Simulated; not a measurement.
## Phonon calculation, with input and output: C (part 1 of 2)

The run: phonon calculation of C (Cmmm, 8 atoms in the cell). Method and program: DFT r2SCAN, scalar-relativistic, plane waves, PAW, no spin polarisation.

The structure derives from a Materials Project entry. It belongs to a series of runs on one base structure; here: zone-centre modes of this cell by finite displacements. Figures and captions count atoms from 1; the log counts them from 0 in places.

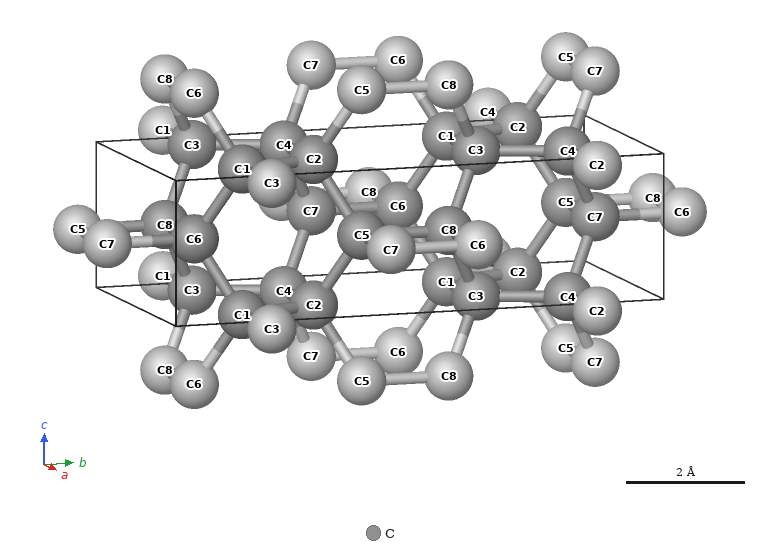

Figure 1. The input geometry (ball-and-stick view of the cell 2 times as large as that of the calculation, set on its symmetry axes, seen slightly off an axis; neighbours outside the cell are drawn fainter; atoms are numbered from 1 in the order of the input). An atom can appear more than once, as a periodic image.

Summary

- outcome: converged
- space group (tolerance 0.01 Å): Cmmm (65)
- electrons treated: 32
- free energy: −2011.3147 eV
- Fermi energy: 14.862 eV
- gap on the k-point mesh: 3.56 eV
- largest force (length of the vector): under 0.001 eV/Å
- hardware: 2 threads of Arm Neoverse V2, 24 GiB of memory available, shared host
- wall time: 2.3 min (CPU time 4.6 min)
- peak memory: 0.72 GiB

The input
```yaml
crystal:
  lattice:
    - [2.1205985445, -4.3694582422, 0.0]
    - [2.1205985445, 4.3694582422, 0.0]
    - [0.0, 0.0, 2.5047085929]
  atoms:
    - { symbol: C, position: [0.6481731448, 0.9813388599, 0.0] }
    - { symbol: C, position: [0.3518268552, 0.0186611401, 0.0] }
    - { symbol: C, position: [0.0186611401, 0.3518268552, 0.0] }
    - { symbol: C, position: [0.9813388599, 0.6481731448, 0.0] }
    - { symbol: C, position: [0.4047354039, 0.2263276514, 0.5] }
    - { symbol: C, position: [0.5952645961, 0.7736723486, 0.5] }
    - { symbol: C, position: [0.7736723486, 0.5952645961, 0.5] }
    - { symbol: C, position: [0.2263276514, 0.4047354039, 0.5] }
basis:
  ecutwfc: 500
kpoints:
  mp_grid: { grid: [6, 6, 10] }
hamiltonian:
  xc: r2scan
scf:
  occupations: { method: gaussian, width: 0.05 }
output:
  eigenvalues: true
phonons:
  method: fd
  supercell: [1, 1, 1]
  amplitude: 0.02
  eigenvectors: true
  dielectric: false
```

Launch command:
```bash
dft run input.yaml --threads 2 --pin off --max-ram 5120MiB --backend cpu --events-out ev --progress --plain --runs-dir out
```

Log
```
Engine: dft, aarch64-unknown-linux-gnu
Pseudopotentials: kind: paw
Pseudopotential: C, paw, valence charge 4, recommended cutoff 500 eV (meta_gga), C.paw
Functional definition: r2SCAN
  parameter k0 = 0.174
  parameter k1 = 0.065
  parameter a1 = 4.9479
  exchange = r2scan_x(k0 = k0, k1 = k1, a1 = a1)
  correlation = r2scan_c
Crystal: 8 atoms, lattice volume = 46.417 Å³
Basis set: ecut = 500 eV, 1165 PW (Γ), exchange–correlation on 180×180×100 points (125 copies of the dense FFT grid, shifted against one another)
Bands: 24, of which v1, the nominal top of the filled ones, is band 16 counted from 1 (15 counted from 0)
Symmetry: 8 space group operations
k-points: 78 of 360
Non-local potential: C, projectors of the file, l = 0: 2, l = 1: 2, l = 2: 1
PAW form: soft (Blöchl's): semilocal exchange-correlation on the pseudo side does not see the compensation charge
PAW frozen core: C, regenerated for the run's functional (the file was generated under x = pbe(κ = 0.804, μ = 0.2195149727645171), c = pbe(β = 0.06672455060314922))
PAW one-centre angular grid: C, 302 points (default); XC on 239 of its mesh's 2573 points in the sphere
Initial density: superposition of atomic densities (neutral atoms: chi_scale 0, normalization atom), corrected by the library's trained network
Initial wavefunctions: pseudopotential atomic-orbital guess
Functional: x = r2scan, c = r2scan; τ floored in thin density (d = 2e-4 eV/Å³)
SCF iter   1: F=—  HF=-2011.089416 eV  |F-HF|=—  |Δ(HF+E_count)|=         —  Δρ=9.53e-3  dr2=1.40e-2  dr2_τ=1.52e0  ethr=1.77e-3  ⟨swp⟩=5.7  Hψ=9519  notcnv=0  defer=32
preconditioner: auto → none  [insulator: Δε(μ)=3.525 eV  Ē_g=17.627 eV  σ=0.050 eV  W_gap=1.00  n_scr=8 (ndim 8)  ℏωp=30.8 eV  f_vac=0.000  D(μ)=0.00/eV (n_scr^D=0)  ε∞_Penn≈4.1]
SCF iter   2: F=—  HF=-2011.314230 eV  |F-HF|=—  |Δ(HF+E_count)|=   2.25e-1  Δρ=5.78e-3  dr2=4.54e-3  dr2_τ=2.58e-4  ethr=4.38e-5  ⟨swp⟩=2.1  Hψ=4173  notcnv=0  defer=205
SCF iter   3: F=—  HF=-2011.314983 eV  |F-HF|=—  |Δ(HF+E_count)|=   7.52e-4  Δρ=1.18e-3  dr2=1.08e-3  dr2_τ=7.46e-5  ethr=1.42e-5  ⟨swp⟩=2.4  Hψ=2741  notcnv=0  defer=205
SCF iter   4: F=—  HF=-2011.314757 eV  |F-HF|=—  |Δ(HF+E_count)|=   2.26e-4  Δρ=5.06e-4  dr2=1.17e-4  dr2_τ=1.53e-5  ethr=3.37e-6  ⟨swp⟩=2.1  Hψ=2584  notcnv=0  defer=205
SCF iter   5: F=—  HF=-2011.314736 eV  |F-HF|=—  |Δ(HF+E_count)|=   2.14e-5  Δρ=1.53e-4  dr2=4.19e-6  dr2_τ=3.50e-7  ethr=3.64e-7  ⟨swp⟩=2.0  Hψ=2434  notcnv=0  defer=205
SCF iter   6: F=—  HF=-2011.314738 eV  |F-HF|=—  |Δ(HF+E_count)|=   2.69e-6  Δρ=2.97e-5  dr2=1.63e-7  dr2_τ=2.47e-8  ethr=1.31e-8  ⟨swp⟩=2.0  Hψ=2877  notcnv=0  defer=205
SCF iter   7: F=—  HF=-2011.314738 eV  |F-HF|=—  |Δ(HF+E_count)|=   5.11e-7  Δρ=4.55e-6  dr2=9.11e-9  dr2_τ=6.45e-10  ethr=5.10e-10  ⟨swp⟩=2.2  Hψ=2734  notcnv=0  defer=205
SCF iter   8: F=-2011.314738 eV  HF=-2011.314738 eV  |F-HF|=2.69e-10  |Δ(HF+E_count)|=  3.38e-10  Δρ=1.66e-6  dr2=4.16e-10  dr2_τ=5.63e-11  ethr=3.13e-12  ⟨swp⟩=10.9  Hψ=8788  notcnv=0
SCF 1 converged in 8 iterations: F = -2011.314738 eV  dr2 = 4.16e-10
  greatest PAW one-centre occupation: 0.662 electrons in one spin orbital (limit 2), on the C atom at site 7 (counted from 0), in its partial waves of l = 0
Initial density: handed on by an earlier stage of this run
Initial wavefunctions: those handed on with the density
iter 1 solved again at ethr=1.30e-12 eV; its pass at ethr=3.10e-3 eV (dr2=4.17e-10 eV) is discarded
SCF iter   1: F=—  HF=-2011.314738 eV  |F-HF|=—  |Δ(HF+E_count)|=         —  Δρ=1.66e-6  dr2=4.16e-10  dr2_τ=5.63e-11  ethr=1.30e-12  ⟨swp⟩=2.9  Hψ=10583  notcnv=0
preconditioner: auto → none  [insulator: Δε(μ)=3.561 eV  Ē_g=17.595 eV  σ=0.050 eV  W_gap=1.00  n_scr=8 (ndim 8)  ℏωp=30.8 eV  f_vac=0.000  D(μ)=0.00/eV (n_scr^D=0)  ε∞_Penn≈4.1]
SCF iter   2: F=-2011.314738 eV  HF=-2011.314738 eV  |F-HF|=8.55e-11  |Δ(HF+E_count)|=  2.24e-10  Δρ=8.42e-7  dr2=9.85e-11  dr2_τ=7.74e-12  ethr=1.30e-12  ⟨swp⟩=3.9  Hψ=5019  notcnv=0
SCF 2 converged in 2 iterations: F = -2011.314738 eV  dr2 = 9.85e-11
Symmetry: 2 space group operations
k-points: 120 of 360 (time reversal used)
iter 1 solved again at ethr=2.42e-6 eV; its pass at ethr=3.10e-3 eV (dr2=7.74e-4 eV) is discarded
SCF iter   1: F=—  HF=-2011.305979 eV  |F-HF|=—  |Δ(HF+E_count)|=         —  Δρ=1.68e-3  dr2=6.77e-4  dr2_τ=1.48e-4  ethr=2.42e-6  ⟨swp⟩=2.7  Hψ=16215  notcnv=0  defer=302
preconditioner: auto → none  [insulator: Δε(μ)=3.682 eV  Ē_g=17.592 eV  σ=0.050 eV  W_gap=1.00  n_scr=8 (ndim 8)  ℏωp=30.8 eV  f_vac=0.000  D(μ)=0.00/eV (n_scr^D=0)  ε∞_Penn≈4.1]
SCF iter   2: F=—  HF=-2011.305950 eV  |F-HF|=—  |Δ(HF+E_count)|=   2.86e-5  Δρ=7.90e-4  dr2=1.14e-4  dr2_τ=1.05e-5  ethr=2.12e-6  ⟨swp⟩=2.0  Hψ=3930  notcnv=0  defer=302
SCF iter   3: F=—  HF=-2011.305969 eV  |F-HF|=—  |Δ(HF+E_count)|=   1.91e-5  Δρ=3.30e-4  dr2=1.94e-5  dr2_τ=2.58e-6  ethr=3.55e-7  ⟨swp⟩=2.1  Hψ=3941  notcnv=0  defer=302
SCF iter   4: F=—  HF=-2011.305977 eV  |F-HF|=—  |Δ(HF+E_count)|=   7.83e-6  Δρ=6.02e-5  dr2=6.71e-7  dr2_τ=4.12e-8  ethr=6.07e-8  ⟨swp⟩=2.1  Hψ=4286  notcnv=0  defer=302
SCF iter   5: F=—  HF=-2011.305978 eV  |F-HF|=—  |Δ(HF+E_count)|=   4.41e-7  Δρ=1.85e-5  dr2=1.77e-7  dr2_τ=1.13e-8  ethr=2.10e-9  ⟨swp⟩=2.1  Hψ=4392  notcnv=0  defer=302
SCF iter   6: F=—  HF=-2011.305978 eV  |F-HF|=—  |Δ(HF+E_count)|=   2.19e-8  Δρ=5.68e-6  dr2=1.59e-8  dr2_τ=1.86e-9  ethr=5.53e-10  ⟨swp⟩=2.1  Hψ=3998  notcnv=0  defer=302
SCF iter   7: F=—  HF=-2011.305978 eV  |F-HF|=—  |Δ(HF+E_count)|=   2.27e-9  Δρ=1.75e-6  dr2=5.91e-10  dr2_τ=6.61e-11  ethr=4.97e-11  ⟨swp⟩=2.1  Hψ=3957  notcnv=0  defer=302
SCF iter   8: F=-2011.305978 eV  HF=-2011.305978 eV  |F-HF|=9.09e-12  |Δ(HF+E_count)|=  2.07e-10  Δρ=4.40e-7  dr2=3.60e-11  dr2_τ=3.51e-12  ethr=1.00e-12  ⟨swp⟩=5.1  Hψ=10028  notcnv=0
SCF 3 converged in 8 iterations: F = -2011.305978 eV  dr2 = 3.60e-11
  greatest PAW one-centre occupation: 0.663 electrons in one spin orbital (limit 2), on the C atom at site 7 (counted from 0), in its partial waves of l = 0
iter 1 solved again at ethr=1.50e-7 eV; its pass at ethr=3.10e-3 eV (dr2=4.81e-5 eV) is discarded
SCF iter   1: F=—  HF=-2011.305721 eV  |F-HF|=—  |Δ(HF+E_count)|=         —  Δρ=2.15e-4  dr2=9.75e-6  dr2_τ=3.40e-5  ethr=1.50e-7  ⟨swp⟩=2.9  Hψ=13689  notcnv=0  defer=300
preconditioner: auto → none  [insulator: Δε(μ)=3.440 eV  Ē_g=17.595 eV  σ=0.050 eV  W_gap=1.00  n_scr=8 (ndim 8)  ℏωp=30.8 eV  f_vac=0.000  D(μ)=0.00/eV (n_scr^D=0)  ε∞_Penn≈4.1]
SCF iter   2: F=—  HF=-2011.305722 eV  |F-HF|=—  |Δ(HF+E_count)|=   1.28e-6  Δρ=9.14e-5  dr2=1.21e-6  dr2_τ=4.10e-7  ethr=3.05e-8  ⟨swp⟩=2.0  Hψ=4256  notcnv=0  defer=300
SCF iter   3: F=—  HF=-2011.305723 eV  |F-HF|=—  |Δ(HF+E_count)|=   1.05e-6  Δρ=4.21e-5  dr2=2.09e-7  dr2_τ=3.29e-8  ethr=3.79e-9  ⟨swp⟩=2.3  Hψ=4094  notcnv=0  defer=300
SCF iter   4: F=—  HF=-2011.305723 eV  |F-HF|=—  |Δ(HF+E_count)|=   1.65e-7  Δρ=7.81e-6  dr2=2.19e-8  dr2_τ=2.29e-9  ethr=6.55e-10  ⟨swp⟩=2.0  Hψ=4380  notcnv=0  defer=300
SCF iter   5: F=—  HF=-2011.305723 eV  |F-HF|=—  |Δ(HF+E_count)|=  4.87e-10  Δρ=3.13e-6  dr2=1.93e-9  dr2_τ=2.71e-10  ethr=6.86e-11  ⟨swp⟩=2.1  Hψ=4051  notcnv=0  defer=300
SCF iter   6: F=—  HF=-2011.305723 eV  |F-HF|=—  |Δ(HF+E_count)|=   1.13e-9  Δρ=8.54e-7  dr2=2.91e-10  dr2_τ=3.78e-11  ethr=6.03e-12  ⟨swp⟩=2.0  Hψ=4357  notcnv=0  defer=300
SCF iter   7: F=-2011.305723 eV  HF=-2011.305723 eV  |F-HF|=1.59e-12  |Δ(HF+E_count)|=  2.05e-12  Δρ=2.27e-7  dr2=8.97e-12  dr2_τ=1.52e-12  ethr=1.00e-12  ⟨swp⟩=5.0  Hψ=9800  notcnv=0
SCF 4 converged in 7 iterations: F = -2011.305723 eV  dr2 = 8.97e-12
  greatest PAW one-centre occupation: 0.662 electrons in one spin orbital (limit 2), on the C atom at site 4 (counted from 0), in its partial waves of l = 0
Symmetry: 1 space group operations
k-points: 184 of 360 (time reversal used)
iter 1 solved again at ethr=2.54e-6 eV; its pass at ethr=3.10e-3 eV (dr2=8.12e-4 eV) is discarded
SCF iter   1: F=—  HF=-2011.306378 eV  |F-HF|=—  |Δ(HF+E_count)|=         —  Δρ=1.78e-3  dr2=7.58e-4  dr2_τ=1.40e-4  ethr=2.54e-6  ⟨swp⟩=2.8  Hψ=25022  notcnv=0  defer=475
preconditioner: auto → none  [insulator: Δε(μ)=3.584 eV  Ē_g=17.596 eV  σ=0.050 eV  W_gap=1.00  n_scr=8 (ndim 8)  ℏωp=30.8 eV  f_vac=0.000  D(μ)=0.00/eV (n_scr^D=0)  ε∞_Penn≈4.1]
SCF iter   2: F=—  HF=-2011.306303 eV  |F-HF|=—  |Δ(HF+E_count)|=   7.54e-5  Δρ=8.25e-4  dr2=1.26e-4  dr2_τ=8.38e-6  ethr=2.37e-6  ⟨swp⟩=2.2  Hψ=6024  notcnv=0  defer=475
SCF iter   3: F=—  HF=-2011.306326 eV  |F-HF|=—  |Δ(HF+E_count)|=   2.26e-5  Δρ=3.16e-4  dr2=3.47e-5  dr2_τ=3.95e-6  ethr=3.95e-7  ⟨swp⟩=2.1  Hψ=6335  notcnv=0  defer=475
SCF iter   4: F=—  HF=-2011.306324 eV  |F-HF|=—  |Δ(HF+E_count)|=   1.33e-6  Δρ=9.26e-5  dr2=1.91e-6  dr2_τ=2.09e-7  ethr=1.08e-7  ⟨swp⟩=2.2  Hψ=6188  notcnv=0  defer=475
SCF iter   5: F=—  HF=-2011.306327 eV  |F-HF|=—  |Δ(HF+E_count)|=   2.45e-6  Δρ=3.36e-5  dr2=2.36e-7  dr2_τ=3.71e-8  ethr=5.98e-9  ⟨swp⟩=2.1  Hψ=6594  notcnv=0  defer=475
SCF iter   6: F=—  HF=-2011.306327 eV  |F-HF|=—  |Δ(HF+E_count)|=   6.88e-8  Δρ=7.14e-6  dr2=9.03e-9  dr2_τ=1.20e-9  ethr=7.38e-10  ⟨swp⟩=2.1  Hψ=6436  notcnv=0  defer=475
SCF iter   7: F=—  HF=-2011.306327 eV  |F-HF|=—  |Δ(HF+E_count)|=   4.71e-9  Δρ=2.21e-6  dr2=1.40e-9  dr2_τ=2.13e-10  ethr=2.82e-11  ⟨swp⟩=2.0  Hψ=6690  notcnv=0  defer=475
SCF iter   8: F=-2011.306327 eV  HF=-2011.306327 eV  |F-HF|=2.50e-12  |Δ(HF+E_count)|=  2.66e-11  Δρ=4.55e-7  dr2=4.90e-11  dr2_τ=5.24e-12  ethr=1.00e-12  ⟨swp⟩=3.9  Hψ=17615  notcnv=0
SCF 5 converged in 8 iterations: F = -2011.306327 eV  dr2 = 4.90e-11
  greatest PAW one-centre occupation: 0.662 electrons in one spin orbital (limit 2), on the C atom at site 6 (counted from 0), in its partial waves of l = 0
iter 1 solved again at ethr=1.81e-7 eV; its pass at ethr=3.10e-3 eV (dr2=5.78e-5 eV) is discarded
```
